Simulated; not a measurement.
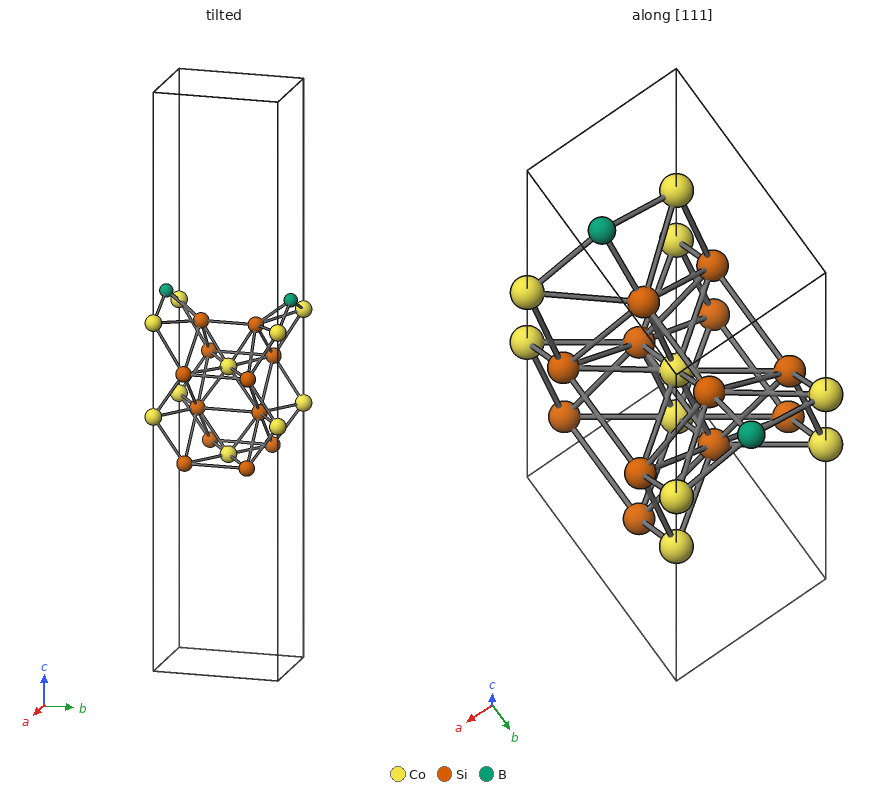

A ball-and-stick picture of a crystal structure, seen slightly off an axis and along [111]. The frame is the simulation cell; atoms at its boundary are shown with their periodic copies. Cell: a = 3.757 Å, b = 5.313 Å, c = 24.635 Å, α = 90.00°, β = 90.00°, γ = 90.00°.

Give a description of the structure.

It has the composition Co4Si8B. The cell comprises 1 formula unit: 4 Co, 8 Si, 1 B.

Starting structure: a structure based on an entry of the Crystallography Open Database, from which, or from its relaxed cell, a slab was cut and an adsorbate added. The atoms were relaxed in a fixed cell with the program, DFT PBEsol, scalar-relativistic, plane waves, PAW, but for six held in place.

Some atoms or directions were held in place while the rest relaxed, and force components of up to 0.6 eV/Å remain.

The PBEsol relaxation behind this (13 atoms in its input) took 8.3 min on 2 threads of AMD EPYC 7R43 (Zen 3), with a peak memory of 1.1 GiB. The host was shared, so the time is rough. The program was a development build.
